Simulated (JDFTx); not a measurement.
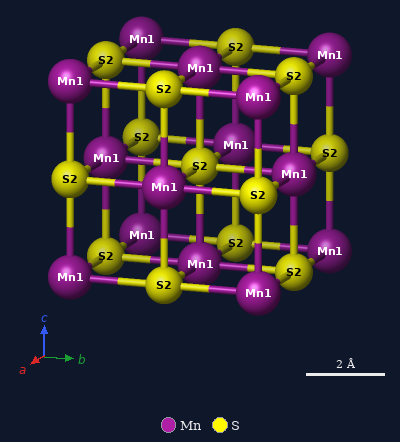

**Figure 1.** The structure as given in the input (ball-and-stick view of the cell 4 times as large as that of the calculation, set on its symmetry axes, seen slightly off an axis; atoms are numbered from 1 in the order of the input). An atom can appear more than once, as a periodic image. Near neighbours in the periodic cell (some may lie outside the picture): Mn has 6 S at 2.60 Å; S has 6 Mn at 2.60 Å.

# Geometry relaxation of MnS (part 1 of 3)

MnS (Fm-3m, 2 atoms in the cell), computed with Kohn-Sham DFT of a periodic cell, PBE with D3(BJ), PseudoDojo-SR-PBE-0.5-standard, spin-polarised (JDFTx 1.7.0 (patched build)).

The structure derives from an entry of the Crystallography Open Database.

### Output
```
*************** JDFTx 1.7.0 (patched build) ***************

Input parsed successfully to the following command list (including defaults):
[... the input with its defaults ...]

---------- Setting up symmetries ----------

Found 48 point-group symmetries of the bravais lattice
Found 48 space-group symmetries with basis
Applied RMS atom displacement 0 bohrs to make symmetries exact.

---------- Initializing the Grid ----------
R =
[            0      4.92179      4.92179  ]
[      4.92179            0      4.92179  ]
[      4.92179      4.92179            0  ]
unit cell volume = 238.451
G =
[  -0.638303   0.638303   0.638303  ]
[   0.638303  -0.638303   0.638303  ]
[   0.638303   0.638303  -0.638303  ]
Minimum fftbox size, Smin = [  64  64  64  ]
Chosen fftbox size, S = [  64  64  64  ]

---------- Initializing tighter grid for wavefunction operations ----------
R =
[            0      4.92179      4.92179  ]
[      4.92179            0      4.92179  ]
[      4.92179      4.92179            0  ]
unit cell volume = 238.451
G =
[  -0.638303   0.638303   0.638303  ]
[   0.638303  -0.638303   0.638303  ]
[   0.638303   0.638303  -0.638303  ]
Minimum fftbox size, Smin = [  44  44  44  ]
Chosen fftbox size, S = [  48  48  48  ]

---------- Exchange Correlation functional ----------
Initalized PBE GGA exchange.
Initalized PBE GGA correlation.

---------- Setting up pseudopotentials ----------
Width of ionic core gaussian charges (only for fluid interactions / plotting) set to 0

Reading pseudopotential file 'pseudo/Mn.upf':
  'Mn' pseudopotential, 'PBE' functional
  Generated using ONCVPSP code by D. R. Hamann
  15 valence electrons, 4 orbitals, 6 projectors, 1001 radial grid points, with lMax = 2
    3S    l: 0   occupation:  2.0   eigenvalue: -3.156011
    3P    l: 1   occupation:  6.0   eigenvalue: -2.006265
    3D    l: 2   occupation:  5.0   eigenvalue: -0.248833
    4S    l: 0   occupation:  2.0   eigenvalue: -0.187687
  Core radius for overlap checks: 1.55 bohrs.

Reading pseudopotential file 'pseudo/S.upf':
  'S' pseudopotential, 'PBE' functional
  Generated using ONCVPSP code by D. R. Hamann
  6 valence electrons, 2 orbitals, 6 projectors, 1001 radial grid points, with lMax = 2
    3S    l: 0   occupation:  2.0   eigenvalue: -0.634163
    3P    l: 1   occupation:  4.0   eigenvalue: -0.257567
  Core radius for overlap checks: 1.43 bohrs.

Initialized 2 species with 2 total atoms.

Folded 1 k-points by 4x4x4 to 64 k-points.

---------- Setting up k-points, bands, fillings ----------
Reduced to 8 k-points under symmetry.
Computing the number of bands and number of electrons
Calculating initial fillings.
nElectrons:  21.000000   nBands: 19   nStates: 16

----- Setting up reduced wavefunction bases (one per k-point) -----
average nbasis = 3784.391 , ideal nbasis = 3787.525

Initializing DFT-D3(BJ) calculator:
	Parameters set for gga-PBE functional
	s6:  1.000  s8:  0.787
	a1:  0.429  a2:  4.441
	Per-atom parameters loaded for:
	Mn:  sqrtQ[a0]:  5.805  Rcov[a0]:  2.022  CN: [ 0.00 1.64 9.88 ]
	 S:  sqrtQ[a0]:  4.041  Rcov[a0]:  1.928  CN: [ 0.00 0.99 1.99 ]

---------- Setting up ewald sum ----------
Optimum gaussian width for ewald sums = 2.235393 bohr.
Real space sum over 1331 unit cells with max indices [  5  5  5  ]
Reciprocal space sum over 2197 terms with max indices [  6  6  6  ]

Computing DFT-D3 correction:
# coordination-number Mn 4.881
# coordination-number S 4.741
# diagonal-C6 Mn 239.56
# diagonal-C6 S 125.81
EvdW_6 =   -0.017636
EvdW_8 =   -0.012397

---------- Allocating electronic variables ----------
Initializing wave functions:  linear combination of atomic orbitals
Note: number of bands (19) exceeds available atomic orbitals (14)
Mn (M=4) pseudo-atom majority spin occupations:   s ( 1 0.5 )  p ( 3 )  d ( 5 )
Mn (M=4) pseudo-atom minority spin occupations:   s ( 1 0 )  p ( 3 )  d ( 1.5 )
S pseudo-atom occupations:   s ( 2 )  p ( 4 )
	FillingsUpdate:  mu: +1.210399969  nElectrons: 21.000000  magneticMoment: [ Abs: 0.10850  Tot: +0.06659 ]
LCAOMinimize: Iter:   0  F: -105.9453810536101628  |grad|_K:  3.935e-02  alpha:  1.000e+00
	FillingsUpdate:  mu: +1.112327276  nElectrons: 21.000000  magneticMoment: [ Abs: 0.49724  Tot: +0.49682 ]
LCAOMinimize: Iter:   1  F: -107.2443907702569561  |grad|_K:  3.571e-02  alpha:  1.396e-01  linmin: -8.114e-02  cgtest:  8.882e-01
LCAOMinimize: 	Wrong curvature in test step, increasing alphaT to 4.188507e-01.
[... 29 lines of inner loops ...]
	FillingsUpdate:  mu: +0.406769957  nElectrons: 21.000000  magneticMoment: [ Abs: 4.71984  Tot: +4.71822 ]
LCAOMinimize: Iter:  13  F: -114.1840865673497092  |grad|_K:  2.942e-07  alpha:  6.489e-01  linmin: -8.102e-03  cgtest:  2.409e-01
LCAOMinimize: Encountered beta<0, resetting CG.
LCAOMinimize: Converged (|Delta F|<1.000000e-06 for 2 iters).

--------- Lattice Minimization ---------

Computing DFT-D3 correction:
# coordination-number Mn 4.881
# coordination-number S 4.741
# diagonal-C6 Mn 239.56
# diagonal-C6 S 125.81
EvdW_6 =   -0.017636
EvdW_8 =   -0.012397

-------- Electronic minimization -----------
Will mix electronic density at each iteration.
	FillingsUpdate:  mu: +0.406769957  nElectrons: 21.000000  magneticMoment: [ Abs: 4.71984  Tot: +4.71822 ]
	FillingsUpdate:  mu: +0.402383588  nElectrons: 21.000000  magneticMoment: [ Abs: 4.71984  Tot: +4.71822 ]
SCF: Cycle:  0   F: -114.224540051746644   dF: -4.045e-02   |Residual|: 8.534e-02   |deigs|: 1.143e-01
	FillingsUpdate:  mu: +0.391627558  nElectrons: 21.000000  magneticMoment: [ Abs: 4.62471  Tot: +4.62127 ]
SCF: Cycle:  1   F: -114.228655863161038   dF: -4.116e-03   |Residual|: 3.071e-02   |deigs|: 1.572e-02
	FillingsUpdate:  mu: +0.389374582  nElectrons: 21.000000  magneticMoment: [ Abs: 4.64933  Tot: +4.64892 ]
SCF: Cycle:  2   F: -114.229213321477005   dF: -5.575e-04   |Residual|: 1.140e-02   |deigs|: 3.789e-03
	FillingsUpdate:  mu: +0.388810103  nElectrons: 21.000000  magneticMoment: [ Abs: 4.70133  Tot: +4.70119 ]
SCF: Cycle:  3   F: -114.229248577585992   dF: -3.526e-05   |Residual|: 4.136e-03   |deigs|: 1.127e-03
	FillingsUpdate:  mu: +0.388805225  nElectrons: 21.000000  magneticMoment: [ Abs: 4.70881  Tot: +4.70851 ]
SCF: Cycle:  4   F: -114.229250537321548   dF: -1.960e-06   |Residual|: 1.879e-03   |deigs|: 3.697e-04
	FillingsUpdate:  mu: +0.388888178  nElectrons: 21.000000  magneticMoment: [ Abs: 4.70631  Tot: +4.70601 ]
SCF: Cycle:  5   F: -114.229251174995369   dF: -6.377e-07   |Residual|: 6.734e-04   |deigs|: 4.410e-04
	FillingsUpdate:  mu: +0.388933962  nElectrons: 21.000000  magneticMoment: [ Abs: 4.70637  Tot: +4.70609 ]
SCF: Cycle:  6   F: -114.229251352452778   dF: -1.775e-07   |Residual|: 1.905e-04   |deigs|: 5.842e-04
	FillingsUpdate:  mu: +0.388947564  nElectrons: 21.000000  magneticMoment: [ Abs: 4.70661  Tot: +4.70635 ]
SCF: Cycle:  7   F: -114.229251399079914   dF: -4.663e-08   |Residual|: 9.764e-05   |deigs|: 6.784e-04
	FillingsUpdate:  mu: +0.388965970  nElectrons: 21.000000  magneticMoment: [ Abs: 4.70655  Tot: +4.70628 ]
SCF: Cycle:  8   F: -114.229251419968975   dF: -2.089e-08   |Residual|: 2.585e-05   |deigs|: 2.058e-03
	FillingsUpdate:  mu: +0.388969736  nElectrons: 21.000000  magneticMoment: [ Abs: 4.70652  Tot: +4.70625 ]
SCF: Cycle:  9   F: -114.229251423441951   dF: -3.473e-09   |Residual|: 1.446e-05   |deigs|: 1.604e-03
	FillingsUpdate:  mu: +0.388971029  nElectrons: 21.000000  magneticMoment: [ Abs: 4.70653  Tot: +4.70626 ]
SCF: Cycle: 10   F: -114.229251425226266   dF: -1.784e-09   |Residual|: 7.221e-06   |deigs|: 1.818e-03
	FillingsUpdate:  mu: +0.388972236  nElectrons: 21.000000  magneticMoment: [ Abs: 4.70653  Tot: +4.70625 ]
SCF: Cycle: 11   F: -114.229251425502881   dF: -2.766e-10   |Residual|: 2.801e-06   |deigs|: 7.913e-04
	FillingsUpdate:  mu: +0.388971910  nElectrons: 21.000000  magneticMoment: [ Abs: 4.70653  Tot: +4.70625 ]
SCF: Cycle: 12   F: -114.229251425648059   dF: -1.452e-10   |Residual|: 2.355e-06   |deigs|: 7.028e-04
SCF: Converged (|Delta E|<1.000000e-09 for 2 iters).

Setting wave functions to eigenvectors of Hamiltonian

Computing DFT-D3 correction:
# coordination-number Mn 4.881
# coordination-number S 4.741
# diagonal-C6 Mn 239.56
# diagonal-C6 S 125.81
EvdW_6 =   -0.017636
EvdW_8 =   -0.012397
# Lattice vectors:
R =
[            0      4.92179      4.92179  ]
[      4.92179            0      4.92179  ]
[      4.92179      4.92179            0  ]
unit cell volume = 238.451

# Strain tensor in Cartesian coordinates:
[            0            0            0  ]
[            0            0            0  ]
[            0            0            0  ]

# Stress tensor in Cartesian coordinates [Eh/a0^3]:
[  0.000221168            0            0  ]
[            0  0.000221168            0  ]
[            0            0  0.000221168  ]

# Ionic positions in lattice coordinates:
ion Mn   0.000000000000000   0.000000000000000   0.000000000000000 1
ion S   0.500000000000000   0.500000000000000   0.500000000000000 1

# Forces in Cartesian coordinates:
force Mn  -0.000000000000000  -0.000000000000000  -0.000000000000000 1
force S   0.000000000000000  -0.000000000000000   0.000000000000000 1

# Energy components:
   Eewald =      -70.7466410553603708
       EH =       36.0645198037670909
     Eloc =     -110.3505770177870318
      Enl =       -6.0027797445080457
     EvdW =       -0.0300328958996518
      Exc =      -21.5284696573157674
 Exc_core =        5.7625324030094012
       KE =       52.6024948679931157
-------------------------------------
     Etot =     -114.2289532961012952
       TS =        0.0002981295467584
-------------------------------------
        F =     -114.2292514256480587

LatticeMinimize: Iter:   0  F: -114.229251425648059  |grad|_K:  1.473e-02

#--- Lowdin population analysis ---
# oxidation-state Mn +1.024
# magnetic-moments Mn +4.471
# oxidation-state S -0.879
# magnetic-moments S +0.207

Computing DFT-D3 correction:
# coordination-number Mn 4.913
# coordination-number S 4.770
# diagonal-C6 Mn 239.56
# diagonal-C6 S 125.81
EvdW_6 =   -0.017711
EvdW_8 =   -0.012448

-------- Electronic minimization -----------
Will mix electronic density at each iteration.
	FillingsUpdate:  mu: +0.388971910  nElectrons: 21.000000  magneticMoment: [ Abs: 4.68719  Tot: +4.68692 ]
	FillingsUpdate:  mu: +0.391689886  nElectrons: 21.000000  magneticMoment: [ Abs: 4.70653  Tot: +4.70625 ]
SCF: Cycle:  0   F: -114.229460551257787   dF: -1.538e-06   |Residual|: 1.770e-03   |deigs|: 3.690e-04
	FillingsUpdate:  mu: +0.391523315  nElectrons: 21.000000  magneticMoment: [ Abs: 4.70339  Tot: +4.70310 ]
SCF: Cycle:  1   F: -114.229464085711200   dF: -3.534e-06   |Residual|: 5.150e-04   |deigs|: 4.393e-04
	FillingsUpdate:  mu: +0.391575786  nElectrons: 21.000000  magneticMoment: [ Abs: 4.70142  Tot: +4.70114 ]
SCF: Cycle:  2   F: -114.229464240826843   dF: -1.551e-07   |Residual|: 1.694e-04   |deigs|: 1.247e-04
	FillingsUpdate:  mu: +0.391580847  nElectrons: 21.000000  magneticMoment: [ Abs: 4.70099  Tot: +4.70072 ]
SCF: Cycle:  3   F: -114.229464249837378   dF: -9.011e-09   |Residual|: 6.864e-05   |deigs|: 5.219e-05
	FillingsUpdate:  mu: +0.391578186  nElectrons: 21.000000  magneticMoment: [ Abs: 4.70099  Tot: +4.70071 ]
SCF: Cycle:  4   F: -114.229464251958277   dF: -2.121e-09   |Residual|: 2.973e-05   |deigs|: 3.354e-05
	FillingsUpdate:  mu: +0.391575610  nElectrons: 21.000000  magneticMoment: [ Abs: 4.70100  Tot: +4.70073 ]
SCF: Cycle:  5   F: -114.229464252466698   dF: -5.084e-10   |Residual|: 4.900e-06   |deigs|: 6.336e-05
	FillingsUpdate:  mu: +0.391575731  nElectrons: 21.000000  magneticMoment: [ Abs: 4.70101  Tot: +4.70073 ]
SCF: Cycle:  6   F: -114.229464252647915   dF: -1.812e-10   |Residual|: 2.226e-06   |deigs|: 2.800e-05
SCF: Converged (|Delta E|<1.000000e-09 for 2 iters).

Setting wave functions to eigenvectors of Hamiltonian

Computing DFT-D3 correction:
# coordination-number Mn 4.913
# coordination-number S 4.770
# diagonal-C6 Mn 239.56
# diagonal-C6 S 125.81
EvdW_6 =   -0.017711
EvdW_8 =   -0.012448
LatticeMinimize: 	Wolfe criterion not satisfied: alpha: 1  (E-E0)/|gdotd0|: -0.980834  gdotd/gdotd0: 0.960793 (taking cubic step)

Computing DFT-D3 correction:
# coordination-number Mn 4.976
# coordination-number S 4.828
# diagonal-C6 Mn 239.56
# diagonal-C6 S 125.81
EvdW_6 =   -0.017861
EvdW_8 =   -0.012551

-------- Electronic minimization -----------
Will mix electronic density at each iteration.
	FillingsUpdate:  mu: +0.391575731  nElectrons: 21.000000  magneticMoment: [ Abs: 4.66243  Tot: +4.66215 ]
	FillingsUpdate:  mu: +0.396980549  nElectrons: 21.000000  magneticMoment: [ Abs: 4.70101  Tot: +4.70073 ]
SCF: Cycle:  0   F: -114.229851990899235   dF: -8.617e-06   |Residual|: 4.103e-03   |deigs|: 3.132e-05
	FillingsUpdate:  mu: +0.396576722  nElectrons: 21.000000  magneticMoment: [ Abs: 4.69160  Tot: +4.69128 ]
SCF: Cycle:  1   F: -114.229865597087681   dF: -1.361e-05   |Residual|: 1.505e-03   |deigs|: 8.287e-04
	FillingsUpdate:  mu: +0.396710340  nElectrons: 21.000000  magneticMoment: [ Abs: 4.68474  Tot: +4.68442 ]
SCF: Cycle:  2   F: -114.229866670237200   dF: -1.073e-06   |Residual|: 5.997e-04   |deigs|: 2.160e-04
	FillingsUpdate:  mu: +0.396708188  nElectrons: 21.000000  magneticMoment: [ Abs: 4.68270  Tot: +4.68240 ]
SCF: Cycle:  3   F: -114.229866699952836   dF: -2.972e-08   |Residual|: 2.498e-04   |deigs|: 3.030e-05
	FillingsUpdate:  mu: +0.396695030  nElectrons: 21.000000  magneticMoment: [ Abs: 4.68284  Tot: +4.68254 ]
SCF: Cycle:  4   F: -114.229866705608117   dF: -5.655e-09   |Residual|: 8.667e-05   |deigs|: 1.625e-05
	FillingsUpdate:  mu: +0.396691484  nElectrons: 21.000000  magneticMoment: [ Abs: 4.68293  Tot: +4.68264 ]
SCF: Cycle:  5   F: -114.229866706928860   dF: -1.321e-09   |Residual|: 1.710e-05   |deigs|: 3.839e-06
	FillingsUpdate:  mu: +0.396692497  nElectrons: 21.000000  magneticMoment: [ Abs: 4.68293  Tot: +4.68263 ]
SCF: Cycle:  6   F: -114.229866707221007   dF: -2.921e-10   |Residual|: 9.119e-06   |deigs|: 3.407e-06
	FillingsUpdate:  mu: +0.396693349  nElectrons: 21.000000  magneticMoment: [ Abs: 4.68292  Tot: +4.68262 ]
SCF: Cycle:  7   F: -114.229866707307636   dF: -8.663e-11   |Residual|: 3.895e-06   |deigs|: 4.745e-06
SCF: Converged (|Delta E|<1.000000e-09 for 2 iters).

Setting wave functions to eigenvectors of Hamiltonian

Computing DFT-D3 correction:
# coordination-number Mn 4.976
# coordination-number S 4.828
# diagonal-C6 Mn 239.56
# diagonal-C6 S 125.81
EvdW_6 =   -0.017861
EvdW_8 =   -0.012551
# Lattice vectors:
R =
[            0      4.90156      4.90156  ]
[      4.90156            0      4.90156  ]
[      4.90156      4.90156            0  ]
unit cell volume = 235.523

# Strain tensor in Cartesian coordinates:
[  -0.00411067            0            0  ]
[            0  -0.00411067            0  ]
[            0            0  -0.00411067  ]

# Stress tensor in Cartesian coordinates [Eh/a0^3]:
[  0.000200124            0            0  ]
[            0  0.000200124            0  ]
[            0            0  0.000200124  ]

# Ionic positions in lattice coordinates:
ion Mn  -0.000000000000000  -0.000000000000000   0.000000000000000 1
ion S   0.500000000000000   0.500000000000000   0.500000000000000 1

# Forces in Cartesian coordinates:
force Mn   0.000000000000000  -0.000000000000000  -0.000000000000000 1
force S   0.000000000000000  -0.000000000000000   0.000000000000000 1

# Energy components:
   Eewald =      -71.0386574212886615
       EH =       35.9043867166810031
     Eloc =     -109.9053293886200890
      Enl =       -5.9982117726426045
     EvdW =       -0.0304122816643688
      Exc =      -21.5323520697143351
 Exc_core =        5.7625323480530177
       KE =       52.6085580099391450
-------------------------------------
     Etot =     -114.2294858592569256
       TS =        0.0003808480507119
-------------------------------------
        F =     -114.2298667073076359

LatticeMinimize: Iter:   1  F: -114.229866707307636  |grad|_K:  1.317e-02  alpha:  3.000e+00  linmin: -1.000e+00

#--- Lowdin population analysis ---
# oxidation-state Mn +1.016
# magnetic-moments Mn +4.448
# oxidation-state S -0.869
# magnetic-moments S +0.206

Computing DFT-D3 correction:
# coordination-number Mn 5.705
# coordination-number S 5.476
# diagonal-C6 Mn 236.24
# diagonal-C6 S 125.81
EvdW_6 =   -0.019707
EvdW_8 =   -0.013808
```

Launch command: `jdftx -c 1 -i MnS.in -o MnS.out`.
